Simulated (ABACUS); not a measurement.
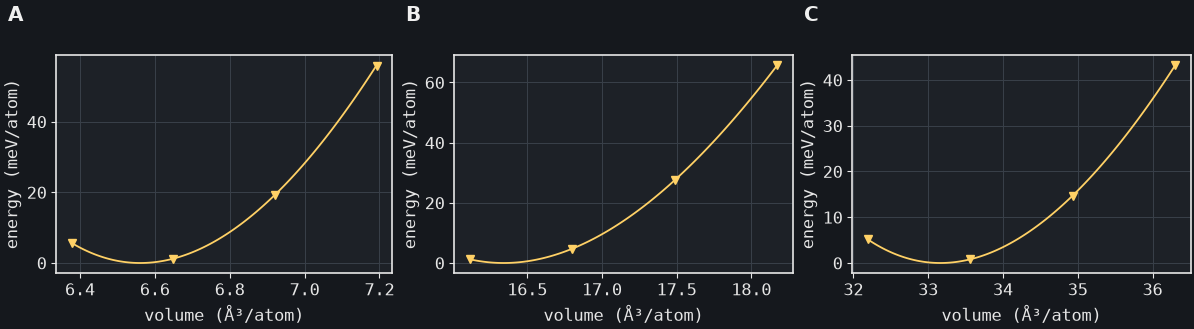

Each panel shows the energy against volume for one of these solids: BN, Pnma (No. 62); Bi₂Te₂Se, R-3m (No. 166); TiClO, Pmmn (No. 59).

Method: DFT in plane waves or numerical atomic orbitals with pseudopotentials, no spin polarisation; energies at scaled volumes of the given cell, shape and fractions fixed, counted from the fit's minimum, third-order Birch-Murnaghan fit (ABACUS 3.10.1). Level: LDA.

Question: Which panel belongs to which solid?

Answer: A is BN (energy from 1.23 meV/atom to 55.92 meV/atom, V0 6.561 Å³/atom, B0 341 GPa); B is TiClO (energy from 1.25 meV/atom to 65.66 meV/atom, V0 16.34 Å³/atom, B0 124 GPa); C is Bi₂Te₂Se (energy from 0.81 meV/atom to 43.18 meV/atom, V0 33.16 Å³/atom, B0 55.1 GPa).

For BN, limits of the calculation: shape and atomic fractions are frozen while scaling, which makes layered, chain and framework solids too stiff.

For Bi₂Te₂Se, limits of the calculation: home made orbitals; spin-orbit coupling left out, heavy elements; shape and atomic fractions are frozen while scaling, which makes layered, chain and framework solids too stiff.

For TiClO, limits of the calculation: shape and atomic fractions are frozen while scaling, which makes layered, chain and framework solids too stiff.

Timing: 13 of the runs behind this (LDA equation of state; inputs of 5 to 8 atoms) took 15 s to 1.9 min of wall time each (median 30 s), on 4 MPI ranks of Intel Xeon 6975P-C (Granite Rapids) or Intel Xeon Platinum 8488C (Sapphire Rapids). Launch command of the longest: `OMP_NUM_THREADS=1 mpirun -np 4 abacus > log`. The hosts were shared with other jobs.
